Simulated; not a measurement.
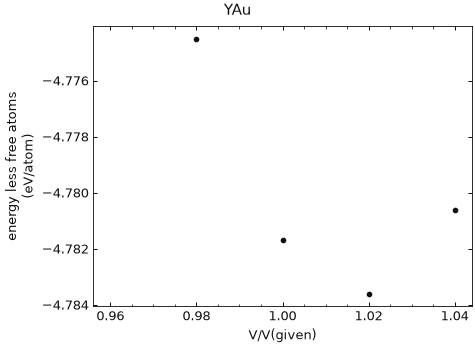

The picture above shows the energy less free atoms against V/V(given) for YAu, space group Pm-3m (No. 221).

Cell as given: a = 3.587 Å, b = 3.587 Å, c = 3.587 Å, α = 90.00°, β = 90.00°, γ = 90.00°; 2 atoms.

Calculation: periodic Kohn-Sham DFT of a crystal at fixed atoms, scaled to the stated factor times the given cell, energy less spherical unpolarised free atoms. Level: PBE, no spin-orbit coupling.

- method: all-electron LAPW
- relativity: scalar
- k mesh: 10×10×10
- occupations: Fermi–Dirac
- smearing width: 0.03 eV
- basis error target: 0.25 (meV/atom)
- nucleus: Gaussian

V(given) is 23.07 Å³/atom.

The point at V/V(given) 0.96 is left out of the plot. What does the calculation give there?

```
V/V(given)  energy less free atoms (eV/atom)
      0.96                           -4.7612
```

Limits of the calculation: no spin-orbit coupling on heavy atoms.

Cost: 5 timed runs behind this (inputs of 2 atoms) needed 12 to 16 s of wall time each (median 13 s), on one thread (processor not recorded). Launch command: `dft run input.yaml --threads 1 --pin off --max-ram 2048MiB --backend cpu --events-out ev --progress --plain --runs-dir out`. The program was a development build.
